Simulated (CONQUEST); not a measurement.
# Hf2S (P6_3/mmc) in CONQUEST: band structure with PBE

Aim: the band structure of Hf2S with PBE.

Everything below comes from runs of CONQUEST 1.3. Logs are shortened: lines on timing, memory, paths and dates and some standing lists are left out, and cuts for length are marked.

## 1. The undisturbed crystal

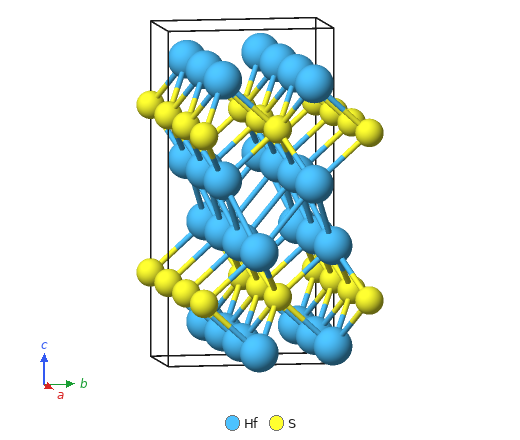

The structure, seen slightly off an axis (hafnium blue, sulfur yellow).

The cell comes from a database or a generator and needn't be the stable form of this composition.

## 2. Band structure, PBE (atoms moved at random, drawn with an rms of 0.05 Å)

Contents of Conquest_input:

```
IO.Title Hf2S
IO.Coordinates coords.dat
IO.FractionalAtomicCoords T
IO.Iprint 2
IO.Iprint_init 1
General.NumberOfSpecies 2
General.PseudopotentialType hamann
AtomMove.TypeOfRun static
AtomMove.FullStress T
Grid.GridCutoff 100
DM.SolutionMethod diagon
Diag.MPMesh F
Diag.kT 0.00367493
minE.SCTolerance 1e-6
SC.MaxIters 100
minE.SelfConsistent F
General.LoadRho T
Diag.KspaceLines T
Diag.NumKptLines 12
Diag.NumKpts 6
IO.writeDOS T
%block ChemicalSpeciesLabel
1 178.490 Hf
2 32.070 S
%endblock
%block Diag.KpointLines
0.000000 0.000000 0.000000
0.500000 0.000000 0.000000
0.500000 0.000000 0.000000
0.500000 0.500000 0.000000
0.500000 0.500000 0.000000
0.000000 0.500000 0.000000
0.000000 0.500000 0.000000
0.000000 0.000000 0.000000
0.000000 0.000000 0.000000
0.000000 0.000000 0.500000
0.000000 0.000000 0.500000
0.500000 0.000000 0.500000
0.500000 0.000000 0.500000
0.500000 0.500000 0.500000
0.500000 0.500000 0.500000
0.000000 0.500000 0.500000
0.000000 0.500000 0.500000
0.000000 0.000000 0.500000
0.000000 0.500000 0.000000
0.000000 0.500000 0.500000
0.500000 0.000000 0.500000
0.500000 0.000000 0.000000
0.500000 0.500000 0.000000
0.500000 0.500000 0.500000
%endblock
```

Contents of coords.dat:

```
    6.3764532872     0.0000000000     0.0000000000
    0.0000000000    11.0443410668     0.0000000000
    0.0000000000     0.0000000000    22.1426901775
12
  0.0047715000   0.6641425000   0.9025020000 1 T T T
  0.5047715000   0.1641425000   0.9025020000 1 T T T
  0.0006860000   0.3310330000   0.3979080000 1 T T T
  0.5006860000   0.8310330000   0.3979080000 1 T T T
  0.0060900000   0.6653130000   0.6019160000 1 T T T
  0.5060900000   0.1653130000   0.6019160000 1 T T T
  0.0003570000   0.3361260000   0.0992250000 1 T T T
  0.5003570000   0.8361260000   0.0992250000 1 T T T
  0.0075720000   0.0017510000   0.7518010000 2 T T T
  0.5075720000   0.5017510000   0.7518010000 2 T T T
  0.0096120000   0.0017940000   0.2478200000 2 T T T
  0.5096120000   0.5017940000   0.2478200000 2 T T T
```

Contents of Conquest_input (of the self-consistent run):

```
IO.Title Hf2S
IO.Coordinates coords.dat
IO.FractionalAtomicCoords T
IO.Iprint 2
IO.Iprint_init 1
General.NumberOfSpecies 2
General.PseudopotentialType hamann
AtomMove.TypeOfRun static
AtomMove.FullStress T
Grid.GridCutoff 100
DM.SolutionMethod diagon
Diag.MPMesh T
Diag.GammaCentred T
Diag.MPMeshX 7
Diag.MPMeshY 4
Diag.MPMeshZ 2
Diag.kT 0.00367493
minE.SCTolerance 1e-6
SC.MaxIters 100
IO.AtomChargeOutput T
IO.DumpChargeDensity T
%block ChemicalSpeciesLabel
1 178.490 Hf
2 32.070 S
%endblock
```

Potentials or basis: PseudoDojo NC PBE, DZP, grid cutoff 100 Ha.

Command:

```console
$ Conquest   # self-consistent run
$ Conquest   # the run along the path, in the same folder
```

The program printed:

```text
Simulation cell dimensions:     6.3765 a0 x    11.0443 a0 x    22.1427 a0

      Atomic coordinates (a0)
         Atom         X         Y         Z  Species
            1    0.0304    7.3350   19.9838        1
            2    3.2187    1.8128   19.9838        1
            3    0.0044    3.6560    8.8108        1
            4    3.1926    9.1782    8.8108        1
            5    0.0388    7.3479   13.3280        1
            6    3.2271    1.8258   13.3280        1
            7    0.0023    3.7123    2.1971        1
            8    3.1905    9.2345    2.1971        1
            9    0.0483    0.0193   16.6469        2
           10    3.2365    5.5415   16.6469        2
           11    0.0613    0.0198    5.4874        2
           12    3.2495    5.5420    5.4874        2
    Using
        This calculation includes non-local pseudopotentials,
         with a maximum core radius of      8.28664387

    Job title: Hf2S
    Job to be run: static calculation

    Ground state search:
      Support functions represented with PAO basis
      1:1 PAO to SF mapping
      Non-spin-polarised electrons
      Solving for the K matrix using diagonalisation
      Using Fermi-Dirac smearing

    Integration grid size:     32 x   60 x  100

    Integration grid spacing:  0.199 a0 x 0.184 a0 x 0.221 a0

    Number of species:  2
    --------------------------------------------------------
    |   #  mass (au)  Charge (e)  SF Rad (a0)  NSF  Label  |
    --------------------------------------------------------
    |   1    178.490      12.000        8.636   19  Hf     |
    |   2     32.070       6.000        6.421   13  S      |
    --------------------------------------------------------

    The functional used will be GGA PBE96

           radial cut-off to be used is taken to be max PAO cut-off radius for this species:    8.286644

           greatest ang. mom. for making density from PAOs:  2

           radial cut-off to be used is taken to be max PAO cut-off radius for this species:    6.083497

           greatest ang. mom. for making density from PAOs:  2
    Minimum blocs/proc is     3000. Maximum blocs/proc is     3000
    set_atom_dens: In set_atomic_density, electrons :     120.000000000000
 matrix_size & matrix_size_padH =          204         204

    Screened ion int: energy:    -331.461227636879 Ha

          Harris-Foulkes Energy            :      -495.783136261710013 Ha
          GroundState Energy (E-(1/2)TS)   :      -495.785828960087201 Ha
          Free Energy (E-TS)               :      -495.788521658464390 Ha
          DFT Total Energy                 :      -495.798704781217225 Ha
          Total number of electrons        :       120.000206765271358
      | Number of electrons      =       120.000207
      |* band energy as 2Tr[K.H] =      -125.532638771810355 Ha
      |  screened ion-ion energy =      -331.461227636879471 Ha
      |  Ha correction           =         2.726546703477614 Ha
      |  XC correction           =       -41.515816556497811 Ha
      | GS Energy as E-(1/2)TS   =      -495.785828960087201 Ha
      | Free Energy as E-TS      =      -495.788521658464390 Ha
      |* Harris-Foulkes energy   =      -495.783136261710013 Ha
      |* DFT total energy        =      -495.798704781217225 Ha
      |  estimated accuracy      =         0.015568519507212 Ha
    get_E_and_F: Change in energy during last step of electronic optimisation:  0.00000E+00

    BIBLIOGRAPHY: Please consider citing the following references in the conquest.bib file

    CONQUEST:         Bowler2002pt, Miyazaki2004, Nakata2020
    Basis:            Bowler2019
    DM:               Bowler:2006xr
    Pseudopotentials: Hamann2013, Bowler2019
    XC functional:    Perdew1996
```

It took 18 s on 1 thread of AMD EPYC 9R45 (Zen 5), shared host; peak memory 1.3 GiB.

What came out:

* Band gap along the path: none (metal or under the smearing width)

Levels at the corners of the path, in eV from the Fermi level:
```
point  band 56  band 57  band 58  band 59  band 60  band 61  band 62  band 63  band 64  band 65
    Γ    -1.24    -0.78    -0.46    -0.15     0.00     0.40     0.43     0.49     0.51     0.77
    X    -1.23    -0.93    -0.93    -0.91    -0.91     0.10     0.10     0.67     0.67     1.05
    S    -1.35    -1.25    -1.24    -0.81    -0.79    -0.46    -0.41     0.80     0.80     1.06
    Y    -1.34    -0.59    -0.59    -0.53    -0.53    -0.03    -0.03     0.98     0.98     1.26
    Γ    -1.24    -0.78    -0.46    -0.15     0.00     0.40     0.43     0.49     0.51     0.77
    Z    -1.10    -1.04    -1.02     0.33     0.33     0.34     0.35     0.36     0.40     1.33
    U    -1.26    -1.11    -1.11    -1.04    -1.04     0.37     0.37     0.40     0.40     1.41
    R    -1.77    -1.05    -1.05    -1.03    -1.01     0.29     0.33     0.44     0.48     1.31
    T    -1.74    -0.63    -0.63    -0.56    -0.56     0.76     0.76     0.85     0.85     1.17
    Z    -1.10    -1.04    -1.02     0.33     0.33     0.34     0.35     0.36     0.40     1.33
    Y    -1.34    -0.59    -0.59    -0.53    -0.53    -0.03    -0.03     0.98     0.98     1.26
    T    -1.74    -0.63    -0.63    -0.56    -0.56     0.76     0.76     0.85     0.85     1.17
    U    -1.26    -1.11    -1.11    -1.04    -1.04     0.37     0.37     0.40     0.40     1.41
    X    -1.23    -0.93    -0.93    -0.91    -0.91     0.10     0.10     0.67     0.67     1.05
    S    -1.35    -1.25    -1.24    -0.81    -0.79    -0.46    -0.41     0.80     0.80     1.06
    R    -1.77    -1.05    -1.05    -1.03    -1.01     0.29     0.33     0.44     0.48     1.31
```

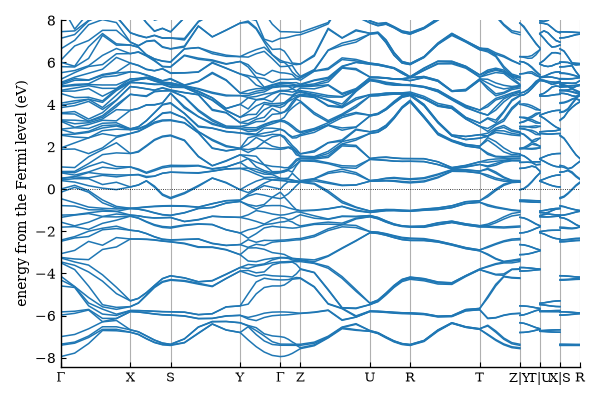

Bands along the path. Deeper bands lie below the picture.

Caveat: the box holds several primitive cells, so bands are folded and the points are those of the box's own zone; spin-orbit coupling is left out, which moves the levels of the heavy elements; the basis of atomic orbitals isn't converged, which shifts pressures, moduli and gaps.
